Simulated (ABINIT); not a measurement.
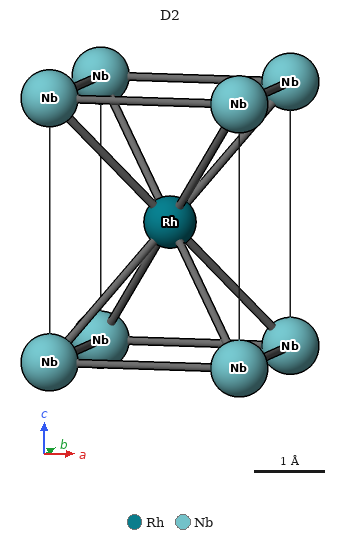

Crystalline NbRh (set up in P4/mmm), relaxed (cell and atoms) with several dispersion corrections. The picture shows the result with D2. The picture is a ball-and-stick view of the cell of the calculation, seen slightly off an axis.

Computed with ABINIT 10.8.3: PBE, JTH PAW PBE v2.0. (plane-wave cutoff 435.4 eV; k-point mesh 9 × 9 × 7; occupations fermi-dirac; smearing width 0.05 eV; no spin polarisation)

```csv
dispersion correction,volume (Å³/atom),a (Å),c (Å)
D2,15.478,2.838,3.843
D3,15.339,2.822,3.852
none,?,?,?
D3(BJ),15.337,2.823,3.849
```

### One row is withheld. What does the calculation give there?

With none the volume is the largest of the series, above D2 (15.478). The calculation gives 15.851 Å³/atom (a = 2.857 Å, c = 3.884 Å). In order of volume: D3(BJ) ≈ D3 < D2 < none; the spread is 3.4 %.

Whether another phase lies lower wasn't checked.

Time and hardware: 4 timed runs behind this (inputs of 2 atoms) took 2.2 to 3 min of wall time each, on one thread of Arm Neoverse V1. Of these: PBE+D3 cell relaxation, 2.2 min; PBE cell relaxation, 3 min. This isn't a like-for-like benchmark. The hosts were shared with other jobs, which can slow a run.
